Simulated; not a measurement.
Cell and atoms:

```xyz
2
Lattice="2.6524 0.0000 0.0000 -1.3262 2.2971 0.0000 0.0000 0.0000 7.8419" Properties=species:S:1:pos:R:3 pbc="T T T"
C     0.0000    1.5314    3.9210
C     1.3262    0.7657    3.9210
```

> What does this file describe?

The element is carbon. The cell holds two atoms. About every C there are three C in a trigonal planar arrangement at 1.53 Å. The contacts within bonding distance build C layers parallel to (001).

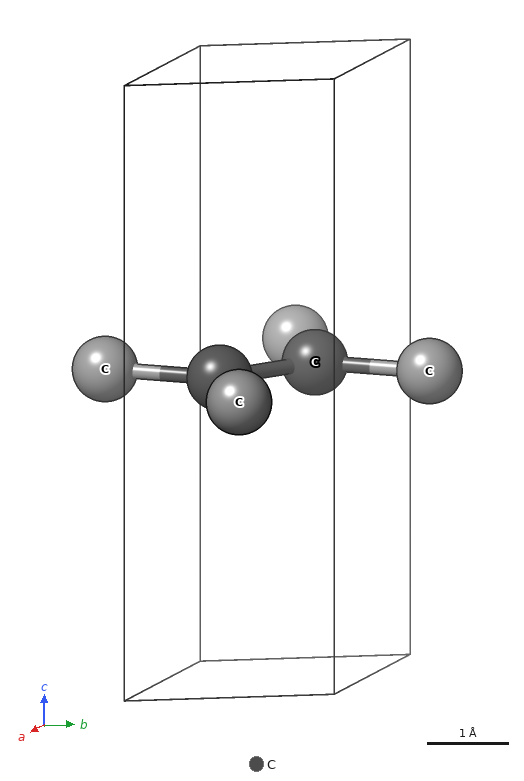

The figure gives a ball-and-stick picture of the atoms, viewed slightly off an axis. The simulation cell is outlined; an atom on or near a face, edge or corner is repeated at each equivalent position. The first bonded neighbours in the surrounding cells are also shown, in fainter colours.

The structure comes from a structure listed in the Materials Project. The cell was then strained or its atoms displaced on purpose. A calculation with the program used it as input.

At this level of theory the run's own cell isn't at rest (stretched, at -20 GPa), so its distances can differ from those at equilibrium, the more so the softer the solid.

Timing: the r2SCAN single point behind this (2 atoms in its input) needed 12 s of wall time on 2 threads of Intel Xeon Platinum 8259CL (Skylake/Cascade Lake), with a peak memory of 0.65 GiB. The host was shared, and the program was a development build.
